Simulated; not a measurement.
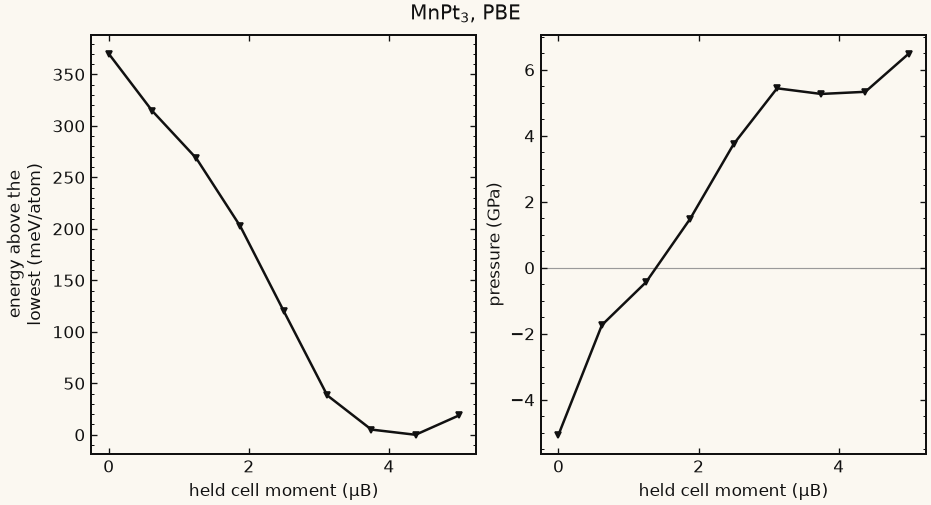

Energy above the lowest and pressure against held cell moment for MnPt₃, space group Pm-3m (No. 221).

The energy above the lowest is 370 meV/atom at held cell moment 0.00 μB and 19 meV/atom at 5.00 μB; the lowest computed point is at held cell moment 4.38 μB (0 meV/atom), in a single well. The pressure goes from −5.1 GPa at held cell moment 0.00 μB to 6.5 GPa at 5.00 μB, not monotonically, and changes sign near 1.39 μB.

How it was computed, with an electronic-structure code: fixed-spin-moment curve at fixed atoms: the total collinear moment of the cell is held, energies count from the lowest point of the curve, pressure is positive in compression; plane-wave DFT of a periodic cell. Level: PBE, collinear spin.

- cell charge: 0 e
- exact exchange fraction: 0
- potentials: PAW default
- wave cutoff: 420 eV
- k mesh: 12x12x12
- occupation rule: Gaussian
- occupation width: 0.1 eV

Cell as given: a = 3.897 Å, b = 3.897 Å, c = 3.897 Å, α = 90.00°, β = 90.00°, γ = 90.00°; 4 atoms.

Caveats: one run started without moments.

Input of one of the runs behind the figure:
```
crystal:
  lattice:
    - [3.897, 0.0, 0.0]
    - [0.0, 3.897, 0.0]
    - [0.0, 0.0, 3.897]
  atoms:
    - { symbol: Mn, position: [0.0, 0.0, 0.0] }
    - { symbol: Pt, position: [0.0, 0.5, 0.5] }
    - { symbol: Pt, position: [0.5, 0.0, 0.5] }
    - { symbol: Pt, position: [0.5, 0.5, 0.0] }
basis:
  ecutwfc: 420
kpoints:
  mp_grid: { grid: [12, 12, 12] }
hamiltonian:
  xc: pbe
scf:
  occupations: { method: gaussian, width: 0.1 }
  lower_state_search: "off"
output:
  forces: true
  stress: true
  eigenvalues: true
magnetization:
  spin_polarized: true
  initial_magnetization: 2.5
  spin_locking: { lock_magnetization: hard }
```

Command:
```bash
dft run input.yaml --threads 1 --pin off --max-ram 2560MiB --backend cpu --events-out ev --progress --plain --runs-dir out
```

Time and hardware: 9 timed runs behind this (PBE single point; inputs of 4 atoms) needed 9.5 to 29 s of wall time each (median 21 s), on one thread of Intel Xeon Platinum 8581C (Emerald Rapids). The hosts were shared, so the times are rough. The program was a development build.
